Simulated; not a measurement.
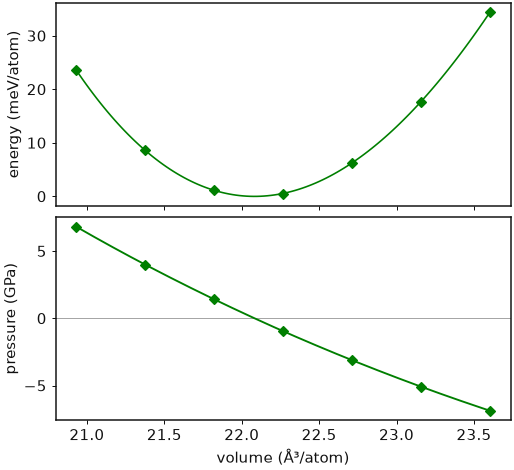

Plotted: energy and pressure against volume for C, space group P6/mmm (No. 191).

Cell as given: a = 2.456 Å, b = 2.456 Å, c = 8.524 Å, α = 90.00°, β = 90.00°, γ = 120.00°; 2 atoms.

Method: plane-wave DFT, no spin polarisation; energies at scaled volumes of the given cell, shape and fractions fixed, counted from the fit's minimum, third-order Birch-Murnaghan fit. Level: PBE0.

- k mesh: 8×8×2
- occupations: Fermi–Dirac
- smearing width: 0.05 eV
- potentials: built-in PAW
- wave cutoff: 420 eV
- density cutoff: 1680 eV

Tabulate the plotted points.

```tsv
volume (Å³/atom)	energy (meV/atom)	pressure (GPa)
20.93	23.60	6.82
21.38	8.61	4.00
21.82	1.15	1.42
22.27	0.51	-0.95
22.71	6.27	-3.11
23.16	17.69	-5.08
23.60	34.37	-6.87
```

Note: the atomic fractions, and in a volume scan the shape, are frozen while scaling, which makes layered, chain and framework solids too stiff.

The PBE0 equation of state behind this (2 atoms in its input) took 2.5 min of wall time on 2 threads of AMD EPYC 7R13 (Zen 3). The host was shared, and the program was a development build.
